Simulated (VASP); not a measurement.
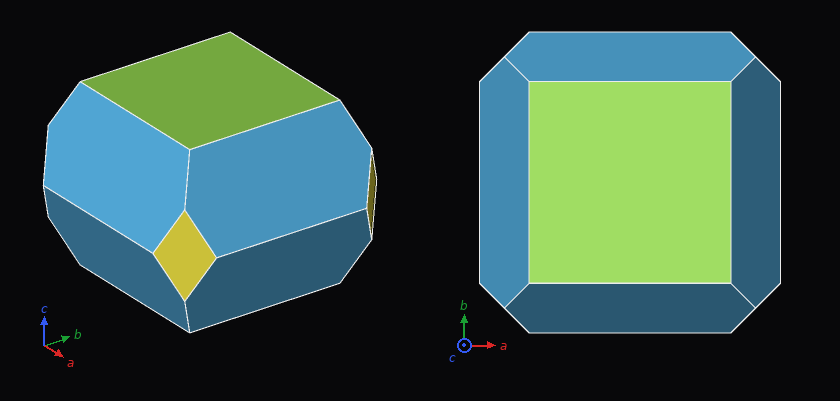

Two views of one computed crystal shape (BFDH rule; symmetry-equivalent faces share a colour; the right view looks down the c axis). A face and its opposite count as equivalent. Forms under 0.4 % of the area are left out.

Q: Which crystal system and Laue class does the shape show?

A: Tetragonal, Laue class 4/mmm. A BFDH shape is always centrosymmetric and shows few forms, so it can't tell the point group within that class, and the other Laue class of the same system could look alike. It was computed for SrSi3Au in I4mm, with forms {101}, {002} and {110}.

Origin: coordinates from a relaxation with VASP, VASP Kohn-Sham DFT of a periodic cell, LDA, VASP PAW LDA potentials, recommended.

Time and hardware: the LDA cell relaxation behind this (5 atoms in its input) took 19 min on one MPI rank of Intel Xeon Platinum 8259CL (Skylake/Cascade Lake). Launch command: `mpirun -np 1 vasp_std > vasp.out`. The host was shared, so the time is rough.
